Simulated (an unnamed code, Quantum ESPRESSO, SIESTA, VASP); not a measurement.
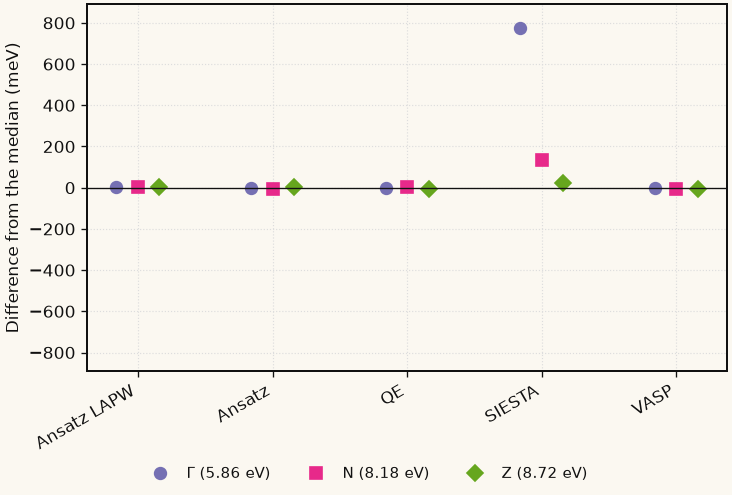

Lowest conduction level at each named k point, counted from the valence-band top at Γ, for SiO₂, space group P1, 6 atoms in the cell, atoms moved at random, drawn with an rms of 0.05 Å; a = 5.06 Å, b = 5.06 Å, c = 5.06 Å, α = 121.42°, β = 121.42°, γ = 87.56°. Five runs by four programs used PBE (no spin polarisation, no spin-orbit coupling) on the same cell and 8×8×8 k mesh. The plot shows each result less the median of the plane-wave and all-electron runs, which the legend gives. In reduced coordinates of the cell that was run, N is (0, 0.5, 0) and Z is (0.5, 0.5, −0.5). The cell is at 6 GPa in the unnamed code.

What spread should one expect between these programs?

The plane-wave and all-electron programs (unnamed code, Quantum ESPRESSO, unnamed-code LAPW and VASP) agree within 12 meV at these points. SIESTA departs by up to +775 meV (at Γ).

```
         program          kind  valence electrons  Γ (eV)  N (eV)  Z (eV)
    unnamed LAPW  all-electron                  –   5.861   8.182   8.728
         unnamed   plane waves                 32   5.854   8.171   8.728
Quantum ESPRESSO   plane waves                 32   5.856   8.181   8.719
          SIESTA   local basis                 32   6.630   8.310   8.746
            VASP   plane waves                 32   5.854   8.171   8.719
```

Settings. all-electron LAPW, Fermi-Dirac smearing of 0.05 eV (unnamed code). Unnamed-code PAW, 420 eV cutoff, Fermi-Dirac smearing of 0.05 eV (unnamed code). SSSP 1.3 efficiency PBE, 748 eV cutoff, Fermi-Dirac smearing of 0.05 eV (Quantum ESPRESSO 7.5). PseudoDojo 0.4 standard (PBE files), DZP (energy shift 0.003 Ry) basis, Fermi-Dirac smearing of 0.05 eV (SIESTA 5.4.2). VASP PAW PBE potentials, release 64 (Si, O), 520 eV cutoff, Fermi-Dirac smearing of 0.05 eV (VASP 6.6.1).

LDA, GGA and most meta-GGA functionals understate gaps. The cell comes from a database of computed structures, and whether it is the stable form of this composition wasn't checked. SIESTA: the basis of atomic orbitals isn't converged, which shifts gaps and empty levels.

Wall time of the runs with 6 atoms in the input: PBE single point in the unnamed code (2 runs), 33 s to 5.5 min each on 2 to 4 threads. Each time covers all that its run computed. The hosts were shared, and the unnamed code was a development build.
